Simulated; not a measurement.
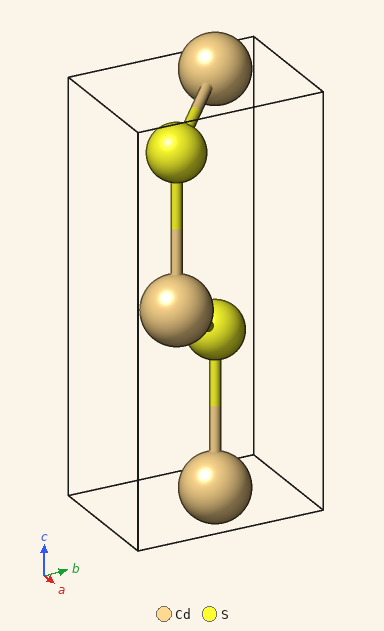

The crystal in a ball-and-stick representation, seen slightly off an axis. The frame is the conventional unit cell; atoms at its boundary are shown with their periodic copies. Cell: a = 4.20 Å, b = 4.20 Å, c = 6.83 Å, α = 90.00°, β = 90.00°, γ = 120.00°.

The starting point was a structure as deposited in the Crystallography Open Database. Earlier steps of the study may have refined or changed the cell and positions. The program was used for an electronic-structure calculation on it.

> What can be read from this drawing?

Chemical formula CdS. The structure has P6_3mc (No. 186) symmetry and a primitive hexagonal lattice. Its structure type: wurtzite. There are 4 atoms in the cell: 2 Cd, 2 S. Each Cd atom is coordinated by four S in a tetrahedral arrangement at about 2.6 Å. Each S atom is coordinated by four Cd in a tetrahedral arrangement at about 2.6 Å. The bonds build a three-dimensional framework.

Level of theory and settings: unnamed code, DFT PBE, scalar-relativistic, plane waves, PAW, a kinetic-energy cutoff of 420 eV, the zone sampled with 6×6×4 points, Gaussian smearing of 0.02 eV, no spin polarisation.

> What is the electronic character?

A semiconductor at this level, with a gap of 1.11 eV, direct.

> Predict the Bader charges.

Cd +0.86 e; S -0.86 e.

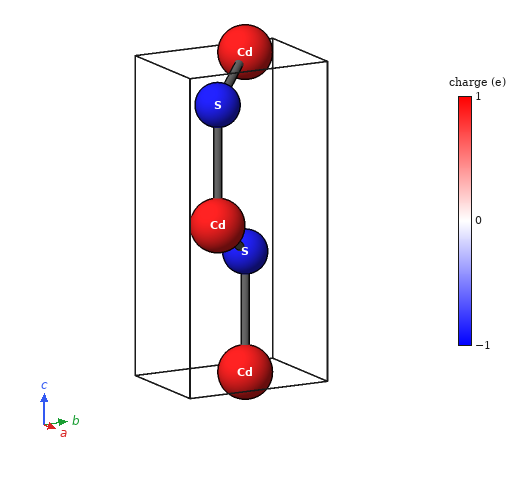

The atoms coloured by those charges. The run's cell of 4 atoms is drawn, so axes and origin can differ from the first picture.

> Is the structure relaxed at this level of theory?

Yes. All forces vanish to within 0.01 eV/Å. The pressure is 0.0 GPa, close to zero.

Cost: a run of the PBE single point behind this (4 atoms in its input) took 70 s on one thread of Arm Neoverse V2, with a peak memory of 0.49 GiB. The command was `dft run input.yaml --threads 1 --pin off --max-ram 2560MiB --backend cpu --events-out ev --progress --plain --runs-dir out`. The host was shared, so the time is rough. The program was a development build.
